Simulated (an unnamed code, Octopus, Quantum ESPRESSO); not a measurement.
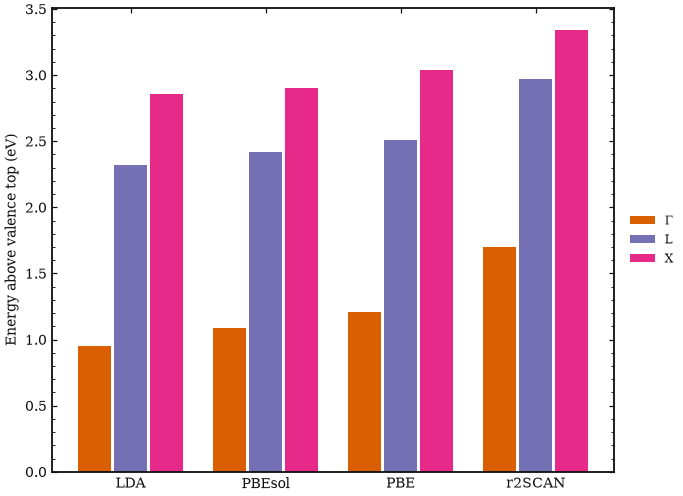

Lowest conduction level at each named k point, counted from the valence-band top at Γ, by several methods on one cell of zincblende ZnSe, space group F-43m (No. 216), 2 atoms in the primitive cell; cubic a = 5.705 Å. All runs are without spin-orbit coupling and carry no moments.

Question: How do the methods rank at Γ?

Answer: From low to high: LDA 0.95, PBEsol 1.09, PBE 1.21, r2SCAN 1.70 eV.

Question: Do the methods agree on which of these conduction levels is lowest?

Answer: Yes: all put it at Γ.

| method | program | Γ (eV) | L (eV) | X (eV) |
| --- | --- | --- | --- | --- |
| LDA | unnamed-code LAPW | 0.95 | 2.32 | 2.86 |
| PBEsol | Octopus | 1.09 | 2.42 | 2.90 |
| PBE | Octopus | 1.21 | 2.51 | 3.04 |
| r2SCAN | Quantum ESPRESSO | 1.70 | 2.97 | 3.34 |

Settings. LDA: all-electron LAPW, 8×8×8 k mesh, Fermi-Dirac smearing of 0.05 eV (unnamed code). PBEsol: pseudodojo_pbesol (PseudoDojo 0.4, PBEsol), 8×8×8 k mesh, Fermi-Dirac smearing of 0.05 eV (Octopus). PBE: pseudodojo_pbe (PseudoDojo 0.5, PBE), 8×8×8 k mesh, Fermi-Dirac smearing of 0.05 eV (Octopus). r2SCAN: SG15 PBE 1.2, 6×6×6 k mesh, 952 eV cutoff, Fermi-Dirac smearing of 0.05 eV (Quantum ESPRESSO 7.5).

These are four of the 6 methods that were run on this cell. Runs that lie over 0.07 eV from the median of the programs for their method weren't drawn. The runs come from different programs and meshes, which adds differences of its own. Spin-orbit coupling is left out, which matters for Se. LDA, GGA and most meta-GGA functionals understate gaps. r2SCAN: the potentials were made for another functional.

Wall-clock with 2 atoms in the input: LDA single point in the unnamed code, 25 s on one thread. Time covers all that its run computed. The hosts were shared with other jobs. The unnamed code was a development build.
